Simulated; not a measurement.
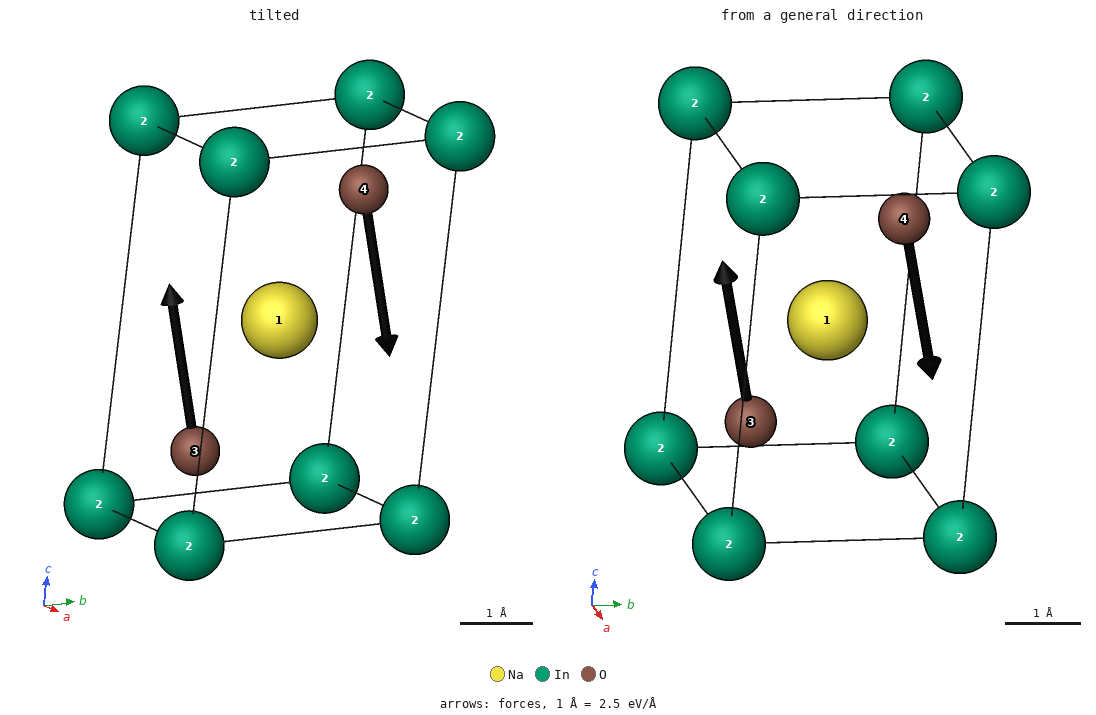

Crystal structure, spheres-only style, seen slightly off an axis and from a general direction. The edges of the cell (the run's own, in a reduced setting) are marked. The arrows are the computed forces on the atoms.

System: NaInO₂. Electronic-structure method: DFT PBE, scalar-relativistic, plane waves, PAW. Parameters: a kinetic-energy cutoff of 420 eV, k-points about 0.19 Å⁻¹ apart, Gaussian smearing of 0.02 eV, no spin polarisation.

Q: Are the forces small enough to call this converged?

A: No. The atoms still feel forces of up to about 5.3 eV/Å, far above a usual threshold of 0.01 to 0.03 eV/Å.

Q: Which atom carries the strongest force?

A: O3 and O4, about 5.3 eV/Å.

The structure was taken from a structure listed in the Materials Project. The cell was then strained or its atoms displaced on purpose. It went into a calculation with the program.

Cost: the PBE single point behind this (4 atoms in its input) took 4.3 s of wall time on one thread (processor not recorded). The command was `dft run input.yaml --threads 1 --pin off --max-ram 1331MiB --backend cpu --events-out ev --progress --plain --runs-dir out`. The program was a development build.
